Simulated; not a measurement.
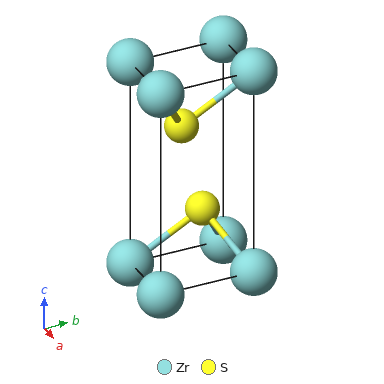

System: ZrS₂, space group P-3m1 (No. 164). The picture shows the cell.

The given structure:
```
CELL_PARAMETERS angstrom
3.63000 0.00000 0.00000
-1.81500 3.14367 0.00000
0.00000 0.00000 5.85000
ATOMIC_POSITIONS crystal
Zr 0.00000 0.00000 0.00000
S 0.33333 0.66667 0.24920
S 0.66667 0.33333 0.75080
```

Displacement pattern for amplitude 1 (x, y, z for each atom, in the order of the cell):
```json
{"atom": "Zr1", "x": "0.00", "y": "-0.70", "z": "0.00"}
{"atom": "S2", "x": "0.00", "y": "1.00", "z": "0.00"}
{"atom": "S3", "x": "0.00", "y": "1.00", "z": "0.00"}
```

Calculation: a normal mode of the cell frozen into a crystal at growing amplitude, by plane-wave density functional theory with PAW datasets, free energies less that of the undisturbed cell, pressure positive in compression; scalar-relativistic. Level: PBE with D3(BJ), no spin polarisation.

| setting | value |
| --- | --- |
| wave cutoff | 420 eV |
| k mesh | 12×12×6 |
| occupations | Gaussian |
| smearing width | 0.05 eV |
| k shift | (0, 0, 0) (mesh steps) |
| start | as given |

The points at mode amplitude −0.225, −0.075, 0.15 and 0.3 follow from computed ones by symmetry.

Describe the result: the energy change, force along the mode, pressure and gap on the k mesh against mode amplitude. The mode amplitude takes the values −0.3000, −0.2250, −0.1500, −0.0750, 0.0000, 0.0375, 0.0750, 0.1125, 0.1500, 0.1875, 0.2250, 0.2625, 0.3000 Å.

The energy rises on both sides of the starting structure, which is therefore a minimum along this path. The energy change is 894.8 meV/cell at mode amplitude −0.3000 Å and 894.8 meV/cell at 0.3000 Å; the lowest computed point is at mode amplitude 0.0000 Å (0.0 meV/cell). The force along the mode falls from 8.0 eV/Å at mode amplitude −0.3000 Å to −8.0 eV/Å at 0.3000 Å, and changes sign near 0.000 Å. The pressure goes from 9.677 GPa at mode amplitude −0.3000 Å to 9.677 GPa at 0.3000 Å, not monotonically, with a low of 0.273 GPa at 0.0000 Å.

```tsv
mode amplitude, largest move (Å)	energy change (meV/cell)	force along the mode (eV/Å)	pressure (GPa)	gap on the k mesh (eV)
-0.3000	894.8	8.0	9.677	1.794
-0.2250	417.2	4.8	5.459	1.524
-0.1500	150.9	2.4	2.538	1.179
-0.0750	31.4	0.9	0.832	0.906
0.0000	0.0	0.0	0.273	0.797
0.0375	7.4	-0.4	0.412	0.826
0.0750	31.4	-0.9	0.832	0.906
0.1125	76.9	-1.6	1.538	1.026
0.1500	150.9	-2.4	2.538	1.179
0.1875	261.6	-3.5	3.841	1.360
0.2250	417.2	-4.8	5.459	1.524
0.2625	625.7	-6.3	7.401	1.681
0.3000	894.8	-8.0	9.677	1.794
```

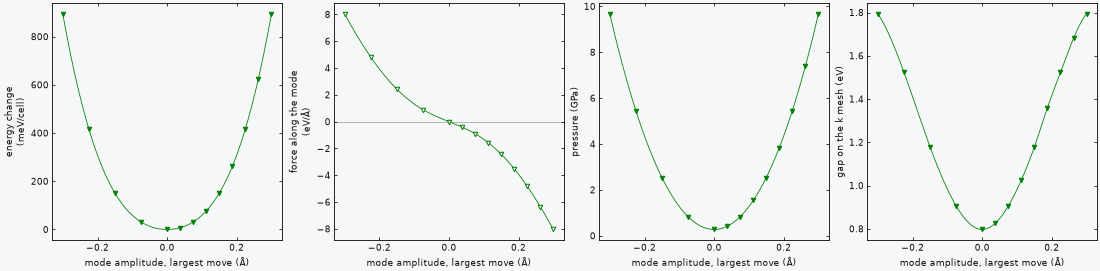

Caveats: reference crystal is not relaxed.

Timing: 9 of the runs behind this (PBE+D3(BJ) single point; inputs of 3 atoms) took 4.7 to 10 s of wall time each (median 5.1 s), on 1 to 2 threads of AMD EPYC (Zen 3) or Intel Xeon 6975P-C (Granite Rapids). Launch command of the longest: `dft run input.yaml --threads 1 --pin off --max-ram 2560MiB --backend cpu --events-out ev --progress --plain --runs-dir out`. The hosts were shared, and the program was a development build.
